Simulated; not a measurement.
```xyz
6
Lattice="2.5073 0.0000 0.0000 -1.2537 2.1714 0.0000 0.0000 0.0000 39.2282" Properties=species:S:1:pos:R:3 pbc="T T T"
B     1.2537    0.7238   16.2785
N     0.0000    1.4476   16.2770
B     0.0000    1.4476   19.6141
N     1.2537    0.7238   19.6141
B     1.2537    0.7238   22.9497
N     0.0000    1.4476   22.9513
```

The calculation used DFT PBE+D3(BJ), scalar-relativistic, plane waves, PAW.

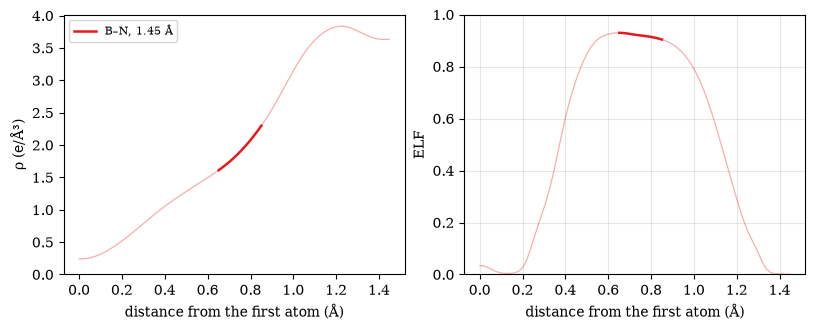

BN (slab). Valence charge density (pseudo) and ELF along straight lines between neighbouring atoms. Thin, pale parts lie inside the atomic spheres.

Core electrons are frozen (PAW), and the valence fields are smoothed inside the atomic spheres.

> What kind of bonding do the profiles show?

B–N (1.45 Å): ρ is about 1.8 e/Å³ halfway; the ELF peaks at about 0.95 between the atoms (a polar covalent bond).

A run of the PBE+D3(BJ) cell relaxation behind this (6 atoms in its input) took 91 s on one thread of Intel Xeon at 2.5 GHz (Skylake/Cascade Lake), with a peak memory of 0.44 GiB. The host was shared, so the time is rough. The program was a development build.
